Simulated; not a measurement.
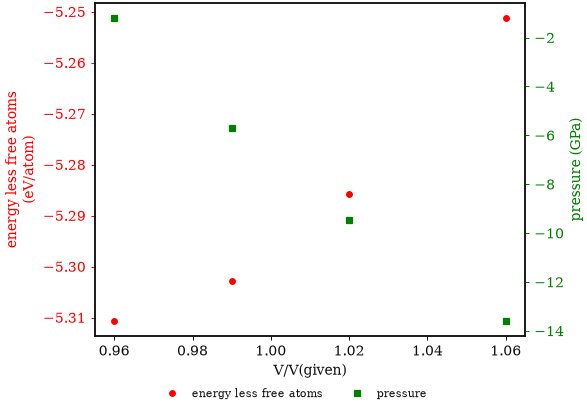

The figure shows the energy less free atoms and pressure against V/V(given) for ZnO, space group P6_3mc (No. 186).

Cell as given: a = 3.249 Å, b = 3.249 Å, c = 5.204 Å, α = 90.00°, β = 90.00°, γ = 120.00°; 4 atoms.

How it was computed, with an electronic-structure code: periodic Kohn-Sham DFT of a crystal at fixed atoms, scaled to the stated factor times the given cell; pressure positive in compression, energy less spherical unpolarised free atoms. Level: LDA.

method all-electron LAPW; relativity scalar; k mesh 8×8×5; occupations Fermi–Dirac; smearing width 0.01 eV; basis error target 0.5 (meV/atom); nucleus Gaussian.

V(given) is 11.90 Å³/atom.

Q: Read off the course of the energy less free atoms.

A: It rises from −5.3107 eV/atom at V/V(given) 0.96 to −5.2513 eV/atom at 1.06.

Q: What does the pressure do across the range?

A: It falls from −1.2 GPa at V/V(given) 0.96 to −13.6 GPa at 1.06.

Keep in mind: the volumes run don't bracket the minimum of the energy, so any equilibrium value is extrapolated; the atomic fractions, and in a volume scan the shape, are frozen while scaling, which makes layered, chain and framework solids too stiff.

Cost: 4 timed runs behind this (inputs of 4 atoms) needed 18 to 19 s of wall time each, on one thread of AMD EPYC 9R45 (Zen 5). Launch command: `dft run input.yaml --threads 1 --pin off --max-ram 4096MiB --backend cpu --events-out ev --progress --plain --runs-dir out`. The hosts were shared with other jobs. The program was a development build.
